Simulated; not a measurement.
# SiRu (Pm-3m): convergence with k mesh

Aim: find how far k mesh must go before the results for SiRu settle, at PBE. This setting moves, with any that are tied to it; all else stays.

Program: an electronic-structure code. These are calculated values, not measurements. Logs are shortened: lines on timing, memory, paths and dates and some standing lists are left out, and cuts for length are marked.

## 1. The crystal as given

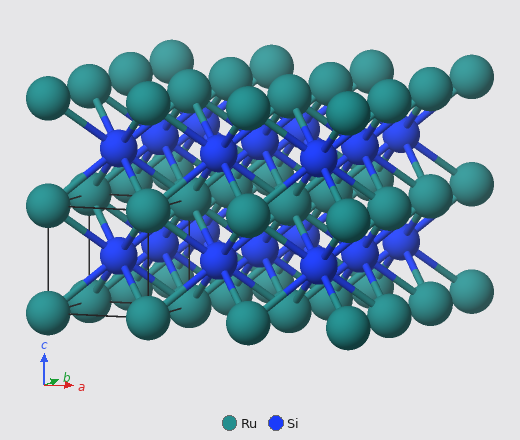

The structure, seen slightly off an axis (ruthenium teal, silicon blue).

The cell comes from a database or a generator and needn't be the stable form of this composition.

## 2. With k mesh 2 × 2 × 2

input.yaml

```yaml
crystal:
  lattice:
    - [2.91612407, 0.0, 0.0]
    - [0.0, 2.91612407, 0.0]
    - [0.0, 0.0, 2.91612407]
  atoms:
    - { symbol: Ru, position: [0.0, 0.0, 0.0] }
    - { symbol: Si, position: [0.5, 0.5, 0.5] }
kpoints:
  mp_grid: { grid: [2, 2, 2] }
scf:
  occupations: { method: fermi_dirac, width: 0.05 }
hamiltonian:
  xc: pbe
  pseudopotentials: { kind: all_electron, lapw: { basis_error: 0.001 } }
output:
  forces: true
  stress: true
  eigenvalues: true
```

Potentials or basis: all-electron LAPW, scalar-relativistic.

On the command line:

```bash
$ dft run input.yaml --threads 1 --pin off --max-ram 3072MiB --backend cpu --events-out ev --progress --plain --runs-dir out
```

Run time: 1.5 s. Hardware: 1 thread of Arm Neoverse V2, shared host; peak memory 0.22 GiB.

Results:

```yaml
Free_energy: -131188.0287 eV
Pressure: 24.0 GPa
Band_gap_on_the_k_mesh: none (metal or under the smearing width)
```

## 3. With k mesh 3 × 3 × 3

input.yaml: that of step 2 with these lines changed.

```diff
@@ -9,3 +9,3 @@
 kpoints:
-  mp_grid: { grid: [2, 2, 2] }
+  mp_grid: { grid: [3, 3, 3] }
 scf:
```

Potentials or basis: all-electron LAPW, scalar-relativistic.

On the command line:

```bash
$ dft run input.yaml --threads 1 --pin off --max-ram 3072MiB --backend cpu --events-out ev --progress --plain --runs-dir out
```

Run time: 1.4 s. Hardware: 1 thread of Arm Neoverse V2, shared host; peak memory 0.22 GiB.

Results:

| Quantity | Value |
| --- | --- |
| Free energy | -131188.5734 eV |
| Pressure | 4.2 GPa |
| Band gap on the k mesh | 1.14 eV, indirect (least direct gap 1.28 eV) |

## 4. With k mesh 4 × 4 × 4

input.yaml: that of step 3 with these lines changed.

```diff
@@ -9,3 +9,3 @@
 kpoints:
-  mp_grid: { grid: [3, 3, 3] }
+  mp_grid: { grid: [4, 4, 4] }
 scf:
```

On the command line:

```bash
$ dft run input.yaml --threads 1 --pin off --max-ram 3072MiB --backend cpu --events-out ev --progress --plain --runs-dir out
```

Run time: 2.4 s. Hardware: 1 thread of Arm Neoverse V2, shared host; peak memory 0.24 GiB.

Results:

| Quantity | Value |
| --- | --- |
| Free energy | -131188.5151 eV |
| Pressure | 8.4 GPa |
| Band gap on the k mesh | none (metal or under the smearing width) |

## 5. With k mesh 6 × 6 × 6

input.yaml: that of step 4 with these lines changed.

```diff
@@ -9,3 +9,3 @@
 kpoints:
-  mp_grid: { grid: [4, 4, 4] }
+  mp_grid: { grid: [6, 6, 6] }
 scf:
```

On the command line:

```bash
$ dft run input.yaml --threads 1 --pin off --max-ram 3072MiB --backend cpu --events-out ev --progress --plain --runs-dir out
```

Wall time 3.3 s (1 thread of Arm Neoverse V2, shared host); peak memory 0.25 GiB.

Results:

* Free energy: -131188.7100 eV
* Pressure: 6.0 GPa
* Band gap on the k mesh: none (metal or under the smearing width)

## 6. With k mesh 7 × 7 × 7

input.yaml: that of step 5 with these lines changed.

```diff
@@ -9,3 +9,3 @@
 kpoints:
-  mp_grid: { grid: [6, 6, 6] }
+  mp_grid: { grid: [7, 7, 7] }
 scf:
```

Potentials or basis: all-electron LAPW, scalar-relativistic.

On the command line:

```bash
$ dft run input.yaml --threads 1 --pin off --max-ram 3072MiB --backend cpu --events-out ev --progress --plain --runs-dir out
```

It took 3.2 s on 1 thread of Arm Neoverse V2, shared host; peak memory 0.25 GiB.

Results:

```
Free energy            : -131188.6581 eV
Pressure               : 6.7 GPa
Band gap on the k mesh : none (metal or under the smearing width)
```

## 7. With k mesh 9 × 9 × 9

input.yaml: that of step 6 with these lines changed.

```diff
@@ -9,3 +9,3 @@
 kpoints:
-  mp_grid: { grid: [7, 7, 7] }
+  mp_grid: { grid: [9, 9, 9] }
 scf:
```

On the command line:

```bash
$ dft run input.yaml --threads 1 --pin off --max-ram 3072MiB --backend cpu --events-out ev --progress --plain --runs-dir out
```

Run time: 5 s. Hardware: 1 thread of Arm Neoverse V2, shared host; peak memory 0.28 GiB.

Results:

* Free energy: -131188.6902 eV
* Pressure: 5.7 GPa
* Band gap on the k mesh: none (metal or under the smearing width)

## 8. With k mesh 11 × 11 × 11

input.yaml: that of step 7 with these lines changed.

```diff
@@ -9,3 +9,3 @@
 kpoints:
-  mp_grid: { grid: [9, 9, 9] }
+  mp_grid: { grid: [11, 11, 11] }
 scf:
```

On the command line:

```bash
$ dft run input.yaml --threads 1 --pin off --max-ram 3072MiB --backend cpu --events-out ev --progress --plain --runs-dir out
```

Wall time 7.4 s (1 thread of Arm Neoverse V2, shared host); peak memory 0.31 GiB.

The run converged. Its results:

```
Free energy            : -131188.6922 eV
Pressure               : 5.5 GPa
Band gap on the k mesh : none (metal or under the smearing width)
```

## 9. With k mesh 13 × 13 × 13

input.yaml: that of step 8 with these lines changed.

```diff
@@ -9,3 +9,3 @@
 kpoints:
-  mp_grid: { grid: [11, 11, 11] }
+  mp_grid: { grid: [13, 13, 13] }
 scf:
```

Potentials or basis: all-electron LAPW, scalar-relativistic.

On the command line:

```bash
$ dft run input.yaml --threads 1 --pin off --max-ram 3072MiB --backend cpu --events-out ev --progress --plain --runs-dir out
```

What it wrote:

```text
Warning: RAYON_NUM_THREADS=1 ignored (pool sized by the plan → 1); use --threads N
LAPW: plane waves up to 8.098 Å⁻¹, error target 1.0e-3 eV per atom; small_component_spin mean_spin; Si in spheres of 1.127 Å, 12 of its electrons in bands, Dirac shells []; Ru in spheres of 1.399 Å, 26 of its electrons in bands, Dirac shells [] (how accurate: hamiltonian.pseudopotentials.lapw.basis_error, Limitations)
Engine: dft, aarch64-unknown-linux-gnu
Pseudopotentials: kind: all_electron
Pseudopotential: Ru, LAPW, valence charge 26, lapw/all_electron/scalar/gaussian/Ru, Koelling and Harmon's equation, gaussian nucleus
Pseudopotential: Si, LAPW, valence charge 12, lapw/all_electron/scalar/gaussian/Si, Koelling and Harmon's equation, gaussian nucleus
Functional definition: PBE
  parameter kappa = 0.804
  parameter beta = 0.06672455060314922
  exchange = pbe_x(kappa = kappa, mu = beta*pi^2/3)
  correlation = pbe_c(beta = beta)
Crystal: 2 atoms, lattice volume = 24.798 Å³
Basis set: ecut = 249.8278317092808 eV, 251 PW (Γ), exchange–correlation at level 2
Bands: 23, of which v1, the nominal top of the filled ones, is band 19 counted from 1 (18 counted from 0)
Symmetry: 48 space group operations
Space group: Pm-3m (ITA 221), of the structure as read, at distance tolerance 2.9e-5 Å
k-points: 84 of 2197
Non-local potential: Ru, projectors of the file, none
Non-local potential: Si, projectors of the file, none
Initial density: superposition of atomic densities (chi_scale 0.1, normalization cell, long waves kept (reshape's long-wave potential 0.00 eV rms))
Initial wavefunctions: plane waves of lowest kinetic energy (no species holds an atomic orbital)
Functional: x = pbe(κ = 0.804, μ = 0.2195149727645171), c = pbe(β = 0.06672455060314922)
iter 1 solved again at ethr=8.99e-4 eV; its pass at ethr=1.00e-1 eV (dr2=3.42e-1 eV) is discarded
SCF iter   1: F=—  HF=-131189.346958 eV  |F-HF|=—  |Δ(HF+E_count)|=         —  Δρ=3.91e-2  dr2=3.43e-1  ethr=8.99e-4  ⟨swp⟩=2.3  Hψ=12757  notcnv=0
preconditioner: auto → none  [insulator: Δε(μ)=0.177 eV  Ē_g=9.039 eV  σ=0.050 eV  W_gap=0.66  n_scr=6 (ndim 8)  ℏωp=25.8 eV  f_vac=0.000  D(μ)=0.19/eV (n_scr^D=0)  ε∞_Penn≈9.2]
SCF iter   2: F=—  HF=-131189.384677 eV  |F-HF|=—  |Δ(HF+E_count)|=   3.77e-2  Δρ=5.22e-2  dr2=1.10e0  ethr=8.99e-4  ⟨swp⟩=3.0  Hψ=6420  notcnv=0
iter 3 solved again at ethr=5.03e-5 eV; its pass at ethr=8.99e-4 eV (dr2=1.91e-2 eV) is discarded
SCF iter   3: F=—  HF=-131188.715557 eV  |F-HF|=—  |Δ(HF+E_count)|=   6.69e-1  Δρ=1.03e-2  dr2=1.90e-2  ethr=5.03e-5  ⟨swp⟩=2.0  Hψ=9511  notcnv=0
SCF iter   4: F=—  HF=-131188.700572 eV  |F-HF|=—  |Δ(HF+E_count)|=         —  Δρ=8.97e-4  dr2=2.01e-4  ethr=5.00e-5  ⟨swp⟩=2.1  Hψ=5703  notcnv=0
the basis was enlarged: its passes take 708.8 KiB over the memory plan, 1 of 1 planned eigensolver slots
SCF iter   5: F=—  HF=-131188.699884 eV  |F-HF|=—  |Δ(HF+E_count)|=   6.88e-4  Δρ=4.39e-4  dr2=3.31e-5  ethr=5.30e-7  ⟨swp⟩=2.3  Hψ=5525  notcnv=0
SCF iter   6: F=—  HF=-131188.699848 eV  |F-HF|=—  |Δ(HF+E_count)|=   3.56e-5  Δρ=8.30e-5  dr2=9.93e-7  ethr=8.70e-8  ⟨swp⟩=2.0  Hψ=5469  notcnv=0
SCF iter   7: F=-131188.699848 eV  HF=-131188.699848 eV  |F-HF|=5.85e-9  |Δ(HF+E_count)|=   3.10e-7  Δρ=1.04e-5  dr2=1.05e-8  ethr=2.61e-9  ⟨swp⟩=2.1  Hψ=5480  notcnv=0
SCF 1 converged in 7 iterations: F = -131188.699848 eV  dr2 = 1.05e-8
SCF converged after 7 iterations
Free energy (F): -131188.699848 eV
Harris-Foulkes:  -131188.699848 eV  (|F-HF|=5.85e-9)
Internal energy: -131188.696979 eV  (E = F + TS)
E sigma→0 (E₀):  -131188.698413 eV
Entropy (-TS):   -0.002869 eV (-1.434 meV/atom)
Fermi energy:    22.078166 eV
--- Per-component energies (eV) ---
  E_band       = -3140.101487
  E_kinetic    = 136129.032020
  E_xc         = -4213.540725
  E_electrostatic = -263104.188274  (all electrons and nuclei)
  E_smearing   = -0.002869  (= −TS)
  E_closure    = 0.000000  (closes the sum)
  E_atoms      = -131172.800773  (free atoms, spherical and without spin; not in F)
  Σ components = -131188.699848   (vs F -131188.699848, Δ=0.00e0)
  Basis errors (estimates in eV, not in F): energy 2.9e-4 per atom: plane waves 2.5e-4 (1.3e-4 summed), levels above the bands 1.6e-57, relativity 3.7e-8, radial functions 4.6e-5, core shells 2.7e-7; eigenvalues (radial functions only) 1.9e-6; not estimated: angular momenta, meshes, grids; target (lapw.basis_error) 1.0e-3; muffin-tin radii Si 1.127 Å, Ru 1.399 Å
--- Forces (eV/Å), atoms counted from 1 ---
  atom   1  Ru    -0.00000000     0.00000000     0.00000000
  atom   2  Si     0.00000000    -0.00000000     0.00000000
  max |Σ_I F_I| component: 1.18e-30 eV/Å
--- Stress (GPa, compression-positive) ---
        5.514482       0.000000       0.000000
        0.000000       5.514482       0.000000
        0.000000       0.000000       5.514482
  P = ⅓ Tr σ = 5.5145 GPa (55.145 kbar)
--- Band table (eV; the first three rows and the last of 84) ---
  k-point 0: bands = ["-247.7530", "-247.7530", "-247.7150", "-247.7150", "-247.7150", "-113.0783", "-69.1277", "-69.1277", "-69.1277", "-51.0585", "-20.9915", "-20.9915", "-20.9915", "8.6583", "16.7171", "16.7171", "20.9519", "20.9519", "20.9519", "24.5055", "24.5055", "24.5055", "31.2707"]
  k-point 1: bands = ["-247.7530", "-247.7530", "-247.7150", "-247.7150", "-247.7150", "-113.0783", "-69.1278", "-69.1277", "-69.1277", "-51.0572", "-21.0080", "-20.9901", "-20.9901", "8.7739", "16.7275", "16.7649", "20.7056", "20.7056", "20.9703", "24.0847", "24.8349", "24.8349", "30.9783"]
  k-point 2: bands = ["-247.7530", "-247.7530", "-247.7150", "-247.7150", "-247.7150", "-113.0783", "-69.1280", "-69.1276", "-69.1276", "-51.0536", "-21.0533", "-20.9861", "-20.9861", "9.1153", "16.6887", "16.9018", "20.1631", "20.1631", "21.0217", "23.2437", "25.6308", "25.6308", "30.2359"]
  k-point 83: bands = ["-247.7530", "-247.7530", "-247.7150", "-247.7150", "-247.7150", "-113.0779", "-69.1291", "-69.1291", "-69.1291", "-50.9934", "-21.1982", "-21.1977", "-21.1977", "14.5621", "14.7999", "14.7999", "18.9624", "22.3469", "22.3469", "24.0392", "24.8922", "24.8922", "28.4296"]
```

It took 11 s on 1 thread of Arm Neoverse V2, shared host; peak memory 0.36 GiB.

What came out:

* Free energy: -131188.6998 eV
* Pressure: 5.5 GPa
* Band gap on the k mesh: none (metal or under the smearing width)

## 10. Summary

```
      k mesh  energy less the tightest run, at zero smearing (meV/atom)  pressure (GPa)  gap on the mesh (eV)  SCF cycles  CPU time (s)  peak memory (GiB)
   2 × 2 × 2                                                     343.66           23.99                 0.000           7           1.5               0.22
   3 × 3 × 3                                                      62.51            4.21                 1.143           7           1.4               0.22
   4 × 4 × 4                                                      94.70            8.43                 0.000           9           2.4               0.24
   6 × 6 × 6                                                      -4.50            6.02                 0.000           7           3.3               0.25
   7 × 7 × 7                                                      22.07            6.72                 0.000           7           3.2               0.25
   9 × 9 × 9                                                       4.89            5.73                 0.000           7             5               0.28
11 × 11 × 11                                                       4.09            5.48                 0.000           7           7.4               0.31
13 × 13 × 13                                                       0.00            5.51                 0.000           7            11               0.36
```

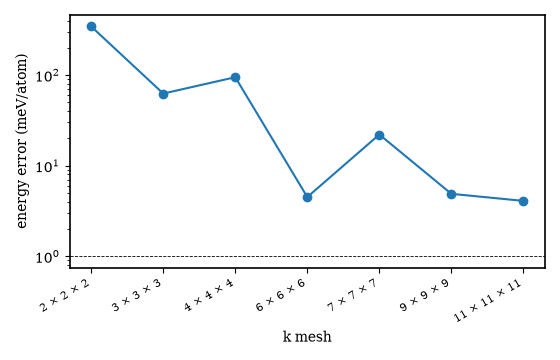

Size of the energy error against the tightest run, which is left out; errors under 0.01 meV/atom are drawn at 0.01, and the dashed line marks 1 meV/atom.

Against the tightest run, the pressure stays within 0.1 GPa from 11 × 11 × 11 on; the gap on the mesh stays within 0.01 eV from 4 × 4 × 4 on. Not settled before the last step: the energy (to 1 meV/atom). Meshes of other sizes hit other points, so gaps and Fermi surfaces needn't settle smoothly. The tightest run that finished is the yardstick and may itself not be fully converged.
